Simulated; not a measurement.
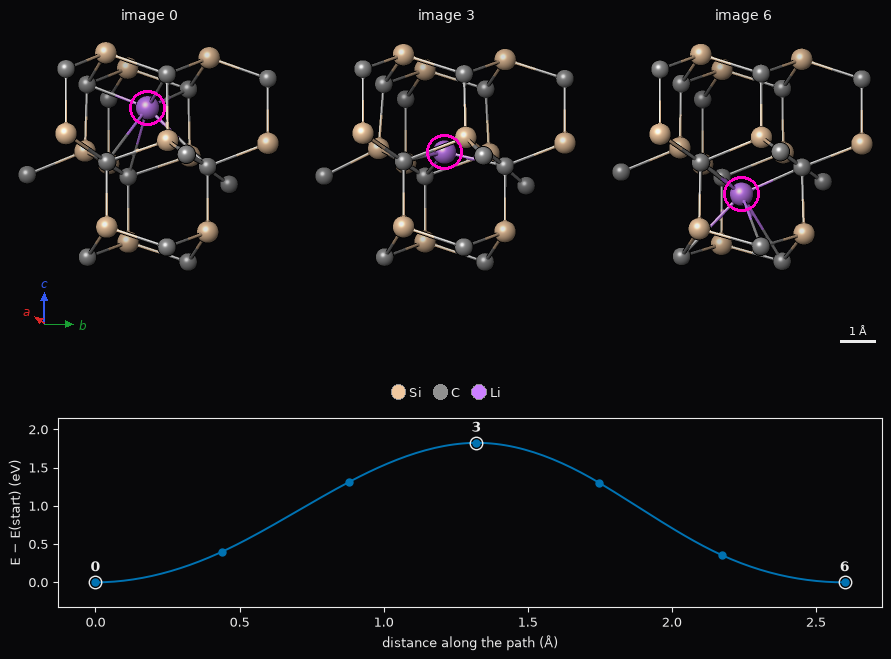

NEB run on a defect cell of composition LiSi16C16 (33 atoms in the cell). Images are numbered from 0 (start) to 6 (end). A ball-and-stick model of the atoms within 4.3 Å of the middle of the path, seen from a free direction. The moving atom is ringed, with any periodic copies. Bonds to atoms that aren't drawn are left out.

Level of theory: DFT PBE, scalar-relativistic, plane waves, PAW. Run with plane-wave cutoff 420 eV; k-point mesh 2 × 2 × 2; Gaussian smearing 0.02 eV; 5 movable images; climbing image.

> Read off the barrier and say what moves.

The two ends have the same energy, and the highest point, image 3, lies 1.82 eV above the start. The Li atom travels furthest, 2.54 Å from end to end, along −c, on a straight line. At the highest image its nearest neighbour (C) is 1.85 Å away, against 1.94 Å at the start, and the surrounding atoms stand up to 0.12 Å off the mean of their end positions. The band is converged.

Limits of the set-up: the k-point mesh is coarse for a cell with partly filled bands; the periodic images lie only 6.2 Å apart, so the values are limited by the cell's size.

A run of the PBE path search behind this (33 atoms in its input) needed 1.9 min of wall time on 4 threads of AMD EPYC 7B13 (Zen 3), with a peak memory of 2.1 GiB. Command: `dft run input.yaml --threads 4 --pin off --max-ram 8192MiB --backend cpu --events-out ev --progress --plain --runs-dir out`. The host was shared, so the time is rough. The program was a development build.
